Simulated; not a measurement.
**Single-point calculation of FeAgO₂**

FeAgO₂ (R-3m, 4 atoms in the cell), computed with DFT, LDA, plane waves, PAW.

The structure derives from an entry of the Crystallography Open Database. The run did not end well.

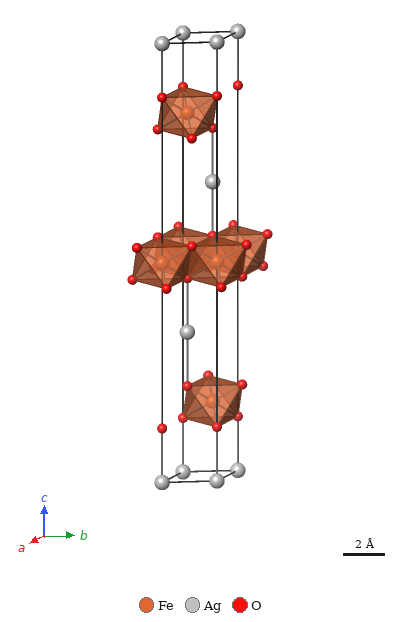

Fig. 1: The input geometry (polyhedral view of the cell 3 times as large as that of the calculation, set on its symmetry axes, seen slightly off an axis; polyhedra are completed across the faces of the cell). An atom can appear more than once, as a periodic image.

The input
```yaml
crystal:
  lattice:
    - [1.383601479237, 0.7988226864887, 7.474236457276]
    - [-1.383601479237, 0.7988226864887, 7.474236457276]
    - [-1.239522947627e-32, -1.597645372977, 7.474236457276]
  atoms:
    - { symbol: Fe, position: [0.5, 0.5, 0.5], spin: 5.0 }
    - { symbol: Ag, position: [-6.065462326573e-19, -6.065462326573e-19, -6.065462326573e-19] }
    - { symbol: O, position: [0.1229291840295, 0.1229291840295, 0.1229291840295] }
    - { symbol: O, position: [0.8770708159705, 0.8770708159705, 0.8770708159705] }
  symmetry: { detect: false }
basis:
  ecutwfc: 420
  ecutrho_ratio: 4
kpoints:
  mp_grid: { grid: [18, 18, 18] }
hamiltonian:
  xc: lda
scf:
  occupations: { method: gaussian, width: 0.05 }
output:
  forces: true
  stress: true
  write_density: true
  write_potential: true
  elf: true
  volumetric_format: npy
magnetization:
  spin_polarized: true
```

Run on 4 threads of Arm Neoverse V2, 24 GiB of memory available, shared host.

Run as:
```bash
dft run input.yaml --threads 4 --pin off --max-ram 9216MiB --backend cpu --events-out ev --progress --plain --runs-dir out
```

The program's output
```
Warning: where an SCF of this run starts from atoms to list the orders of its open shells, Fe (site 0, from 0) starts with 4.00 μB on its 3d shell, in the place of the 5.00 μB that the deck gives it: its open shells can hold no more by Hund's first rule. To start from spheres of the given moment, type scf.initial_density.shell_occupations: []
basis.fft_grid_basis auto: the FFT boxes are laid along the combinations [[1, -1, 0], [0, 1, 0], [0, -1, 1]] of the cell's own vectors, 2.767, 7.643 and 2.767 Å long. The dense box has 20×54×20 points. Along the cell's own vectors, as sized, it would have 54×54×54, 7.29 times as many. Of the 12 symmetry operations that the crystal satisfies within crystal.symmetry.tolerance (time reversal apart; of a slab, those that keep its plane) the dense box along the cell's own vectors carries 12, and the one as laid loses 8 of those. basis.fft_grid_basis: typed keeps the cell's own vectors: state it where this run's energies or levels are differenced outside the engine with another run's, or held beside a run that keeps those vectors. Those combinations have planes normal to reciprocal vector 3, as the cell's own vectors have. Each planar average written beside output.write_density, output.write_potential has a row for each plane of the box: 20. The volumetric files lie along those combinations, not along the cell's own vectors: a cube or XSF file states them, and fields.json those of NumPy files.
Engine: dft, aarch64-unknown-linux-gnu
Pseudopotentials: kind: paw
Pseudopotential: Fe, paw, valence charge 16, recommended cutoff 420 eV (normal), Fe.paw
Pseudopotential: Ag, paw, valence charge 19, recommended cutoff 420 eV (normal), Ag.paw
Pseudopotential: O, paw, valence charge 6, recommended cutoff 420 eV (normal), O.paw
Functional definition: SPW92
  exchange = slater_x
  correlation = pw_c
Crystal: 4 atoms, lattice volume = 49.565 Å³
Basis set: ecut = 420 eV, 985 PW (Γ), FFT grids on a1−a2, a2, −a2+a3
Bands: 32, of which v1, the nominal top of the filled ones, is band 24 counted from 1 (23 counted from 0)
Symmetry: 1 space group operations
k-points: 2920 of 5832 (time reversal used)
Non-local potential: Fe, projectors of the file, l = 0: 3, l = 1: 2, l = 2: 3, l = 3: 1
Non-local potential: Ag, projectors of the file, l = 0: 3, l = 1: 2, l = 2: 2, l = 3: 1
Non-local potential: O, projectors of the file, l = 0: 2, l = 1: 2, l = 2: 1
PAW form: soft (Blöchl's): semilocal exchange-correlation on the pseudo side does not see the compensation charge
PAW frozen core: Fe, regenerated for the run's functional, and the local potential with it (the file was generated under x = pbe(κ = 0.804, μ = 0.2195149727645171), c = pbe(β = 0.06672455060314922))
PAW frozen core: Ag, regenerated for the run's functional, and the local potential with it (the file was generated under x = pbe(κ = 0.804, μ = 0.2195149727645171), c = pbe(β = 0.06672455060314922))
PAW frozen core: O, regenerated for the run's functional, and the local potential with it (the file was generated under x = pbe(κ = 0.804, μ = 0.2195149727645171), c = pbe(β = 0.06672455060314922))
PAW one-centre angular grid: Fe, 590 points (default); XC on 64 Gauss nodes
PAW one-centre angular grid: Ag, 590 points (default); XC on 64 Gauss nodes
PAW one-centre angular grid: O, 110 points (default); XC on 64 Gauss nodes
Initial density: superposition of atomic densities (chi_scale 0.1, normalization cell, long waves 92 % of neutral atoms (reshape's long-wave potential 1.92 eV rms, cloud 2.11 Å wide))
Starting moments: Σ|m| = 5 μB on 1 of 4 sites
Initial wavefunctions: pseudopotential atomic-orbital guess
Functional: x = slater, c = lda
SCF iter   1: F=—  HF=-12987.963099 eV  |F-HF|=—  |Δ(HF+E_count)|=         —  Δρ=1.02e-1 (↑1.02e-1 ↓8.09e-2)  dr2=6.48e0  dr2_m=3.08e0  M=2.309 μB ∫|m|=2.322 μB  β_m=0.30  ethr=3.10e-3  ⟨swp⟩=5.6  Hψ=692245  notcnv=0  defer=79
Mixer restart at iter 1: flushing history
preconditioner: auto → Kerker (q_TF=auto, 2.704 Å⁻¹)  [metal: Δε(μ)=0.000 eV  Ē_g=12.996 eV  σ=0.050 eV  W_gap=0.00  n_scr=18 (ndim 8)  ℏωp=29.4 eV  f_vac=0.028  D(μ)=3.77/eV (n_scr^D=44)]
spin=Collinear: Kerker preconditioning applied to the charge; magnetization (m = ρ↑ − ρ↓) channel mixes plain (no charge-response kernel on spin).
Error: SIGTERM received: cancelled by the caller after 1 completed SCF iterations
```

Outcome

```json
{"quantity": "outcome", "value": "stopped at the time limit"}
{"quantity": "space group (tolerance 0.01 Å)", "value": "R-3m (166)"}
{"quantity": "wall time", "value": "49 s (CPU time 3.2 min)"}
{"quantity": "peak memory", "value": "6.4 GiB"}
```

Diagnosis

Settings chosen away from the usual ones: kpoints.mp_grid.grid = [18, 18, 18], crystal.symmetry = {"detect": false}. The run was cut off by its time limit, so the output is incomplete. Warnings of the run: cancelled by the caller after 1 completed SCF iterations.
